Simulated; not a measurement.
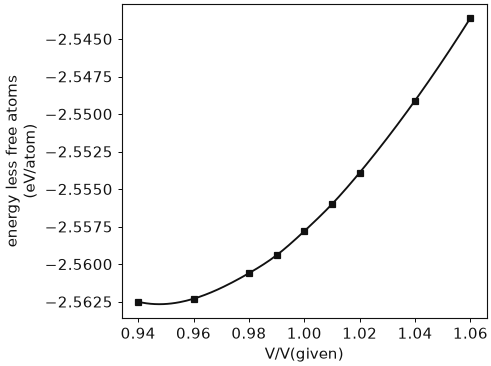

The picture above shows the energy less free atoms against V/V(given) for RbAu, space group Pm-3m (No. 221).

Structure:
```cif
data_structure
_symmetry_space_group_name_H-M 'P 1'
_symmetry_Int_Tables_number 1
_cell_length_a 4.0980
_cell_length_b 4.0980
_cell_length_c 4.0980
_cell_angle_alpha 90.000
_cell_angle_beta 90.000
_cell_angle_gamma 90.000
_cell_volume 68.82
loop_
_atom_site_label
_atom_site_type_symbol
_atom_site_fract_x
_atom_site_fract_y
_atom_site_fract_z
_atom_site_occupancy
Rb1 Rb 0.50000 0.50000 0.50000 1
Au1 Au 0.00000 0.00000 0.00000 1
```

Calculation: periodic Kohn-Sham DFT of a crystal at fixed atoms, scaled to the stated factor times the given cell; pressure positive in compression, energy less spherical unpolarised free atoms. Level: PBEsol, no spin-orbit coupling.

| setting | value |
| --- | --- |
| method | all-electron LAPW |
| relativity | scalar |
| k mesh | 9×9×9 |
| occupations | Fermi–Dirac |
| smearing width | 0.05 eV |
| basis error target | 1 (meV/atom) |
| nucleus | Gaussian |

V(given) is 34.41 Å³/atom.

From this curve and the settings, what does the calculation give for the pressure at the same points?

The pressure falls from 0.107 GPa at V/V(given) 0.94 to −1.388 GPa at 1.06, and changes sign near 0.95.

| V/V(given) | pressure (GPa) |
| --- | --- |
| 0.94 | 0.107 |
| 0.96 | −0.229 |
| 0.98 | −0.524 |
| 0.99 | −0.658 |
| 1.00 | −0.783 |
| 1.01 | −0.901 |
| 1.02 | −1.011 |
| 1.04 | −1.212 |
| 1.06 | −1.388 |

Note: no spin-orbit coupling on heavy atoms; small gap, it may come from the mesh.

Time and hardware: 9 timed runs behind this (inputs of 2 atoms) took 13 to 19 s of wall time each (median 13 s), on one thread of Arm Neoverse V2. Launch command: `dft run input.yaml --threads 1 --pin off --max-ram 3072MiB --backend cpu --events-out ev --progress --plain --runs-dir out`. The hosts were shared, so the times are rough. The program was a development build.
